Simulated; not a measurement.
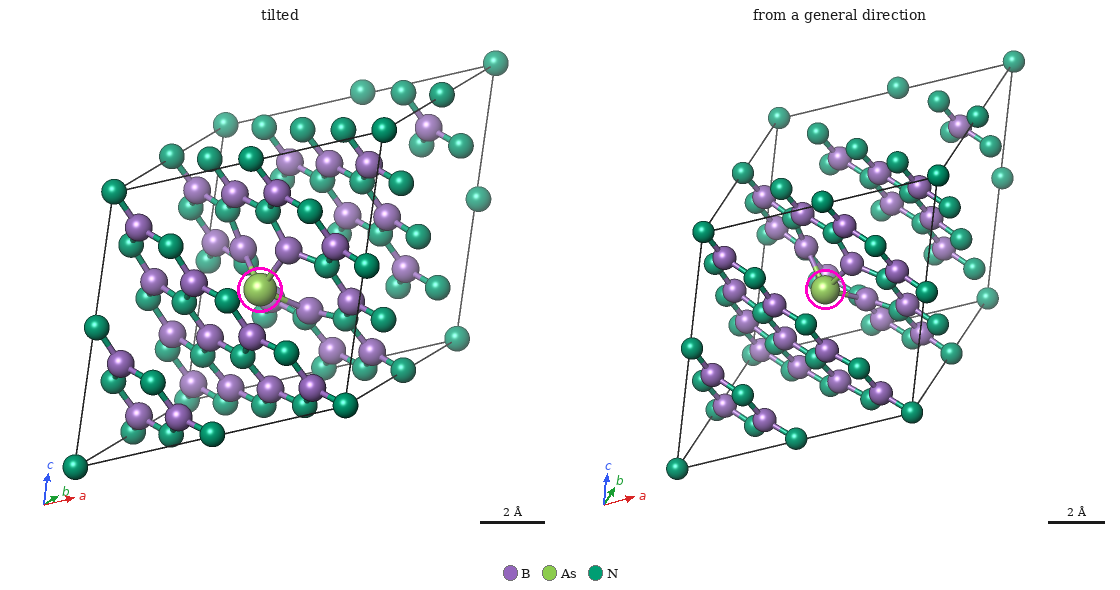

This ball-and-stick model is shown slightly off an axis and from a general direction. The supercell is outlined; an atom on or near a face, edge or corner is repeated at each equivalent position. The host is BN, in a cell of 64 sites, and the cell carries a charge of +1. A ring marks the defect's site.

### Identify the point defect.

Arsenic on a nitrogen site (a substitutional impurity). It is bonded to three B in a trigonal pyramidal arrangement at about 1.9 Å.

The numbers come from an electronic-structure code, DFT PBE+D3(BJ), scalar-relativistic, plane waves, PAW, using 420 eV cutoff, 1×1×1 k-points, Gaussian smearing of 0.01 eV, collinear spins.

### Does the cell have a net magnetic moment?

Yes, a net moment of 1.0 μB per cell in this solution.

The atoms were relaxed in the host's cell with DFT PBE+D3(BJ), scalar-relativistic, plane waves, PAW.

The PBE+D3(BJ) relaxation behind this (64 atoms in its input) took 46 s of wall time on 4 threads of Arm Neoverse V1, with a peak memory of 0.99 GiB. The machine was shared, and the program was a development build.
